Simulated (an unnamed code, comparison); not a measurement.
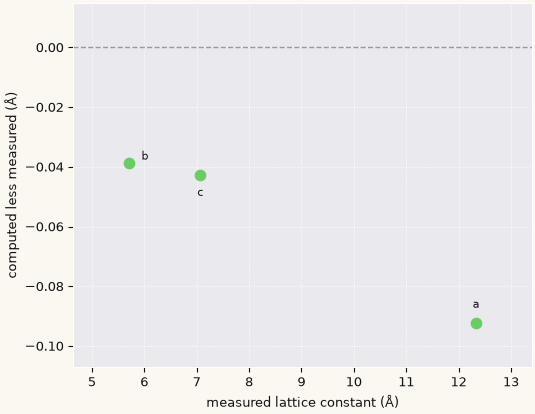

How it was computed, with the unnamed code: density functional and related methods for the ideal system with static nuclei, beside a published experiment.

method PBEsol; wave cutoff 420 eV; k mesh 2x4x4.

Comparison of calculated and measured values of the lattice constant for BaY₂ZnO₅, space group Pnma (No. 62). The deviations are plotted against the measured values.

The measurement: x-ray powder Rietveld refinement; powder.

The mean deviation, computed less measured, is −0.06 Å and the mean absolute deviation 0.06 Å; every computed value is too low. The largest miss is that of a: 12.24 computed against 12.34 Å measured. The values, computed (measured): c 7.03 (7.07); a 12.24 (12.34); b 5.67 (5.71).

Notes kept with the whole set of runs made for this paper; some concern runs or levels that aren't shown here:
- Cells, moduli and phonons were computed without spin-orbit coupling.
- Plain PBE (with or without D3, U or spin-orbit coupling) is not among the levels shown.
- r2SCAN is not among the levels shown.

Time and hardware: 5 of the runs behind this (unnamed code; inputs of 36 atoms) needed 35 s to 7 min of wall time each (median 4.9 min), on 8 threads of Intel Xeon at 2.5 GHz (Skylake/Cascade Lake). The hosts were shared, so the times are rough. The unnamed code was a development build.
